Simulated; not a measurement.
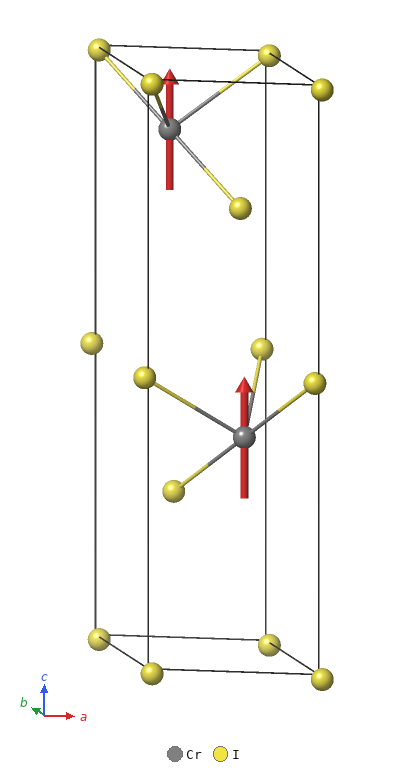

Structure drawing (ball-and-stick), viewed slightly off an axis. The frame is the simulation cell; atoms at its boundary are shown with their periodic copies. Arrows are the site magnetic moments above 0.25 μB (those induced on non-metal atoms are left out); longer means larger, and red and blue are up and down (without spin-orbit coupling the axis itself is arbitrary).

This is the state reached for CrI2. The numbers come from DFT PBE+U, scalar-relativistic, plane waves, PAW, using a kinetic-energy cutoff of 420 eV, an 8×8×2 k-point grid, Gaussian smearing of 0.05 eV, U_eff = 3.70 eV on Cr d, collinear spins.

Read the magnetic state from the picture.

Ferromagnetic (within this cell). Site moments: 2 Cr +3.8 μB. The net spin moment of the whole cell is 8.0 μB, including what lies between the atoms and on sites without an arrow.

Starting structure: a structure as deposited in the Crystallography Open Database. It was relaxed at fixed volume with DFT PBE+U, scalar-relativistic, plane waves, PAW.

The PBE+U fixed-volume relaxation behind this (6 atoms in its input) needed 3.9 min of wall time on 4 threads of Arm Neoverse V1, with a peak memory of 1.4 GiB. The host was shared with other jobs. The program was a development build.
